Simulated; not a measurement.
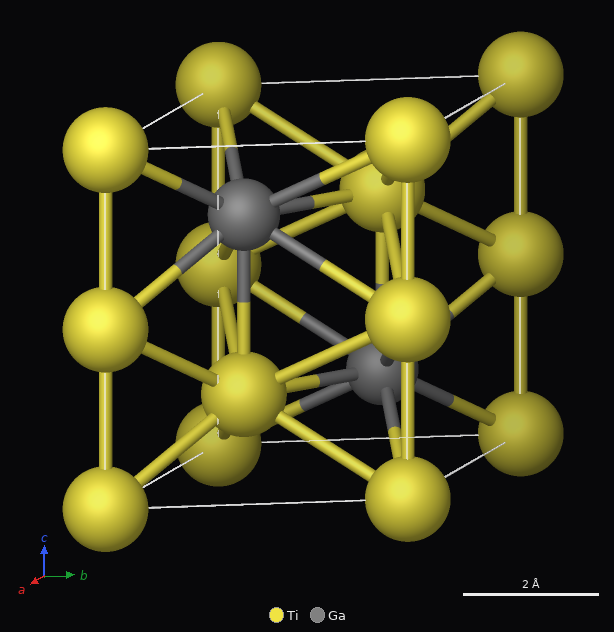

Shown here is a ball-and-stick view of the crystal, taken slightly off an axis. The box is the conventional unit cell; atoms on or close to its faces, edges and corners are drawn wherever they repeat.

Caption:

The structure is one of Ti2Ga. Space group: P6_3/mmc (No. 194). Lattice: primitive hexagonal. Among the common structure types it is Ni₂In type. It has 6 atoms to the cell (4 Ti, 2 Ga). Ga is coordinated by eleven Ti at about 2.6 to 3.0 Å. Ti takes two kinds of site: 2d with six Ti and five Ga (about 3.0 Å to Ti, 2.6 to 2.7 Å to Ga); 2a with eight Ti and six Ga (about 2.7 to 3.0 Å to Ti, 3.0 Å to Ga). The bonds build a three-dimensional framework.

It goes back to a structure as deposited in the Crystallography Open Database. Earlier steps of the study may have refined or changed the cell and positions. An electronic-structure calculation with the program was run on it.

At this level of theory the cell isn't at rest (stretched, at -9 GPa), so its distances can differ from those at equilibrium, the more so the softer the solid.

Run time: the LDA single point behind this (6 atoms in its input) took 98 s on one thread (processor not recorded). The program was a development build.
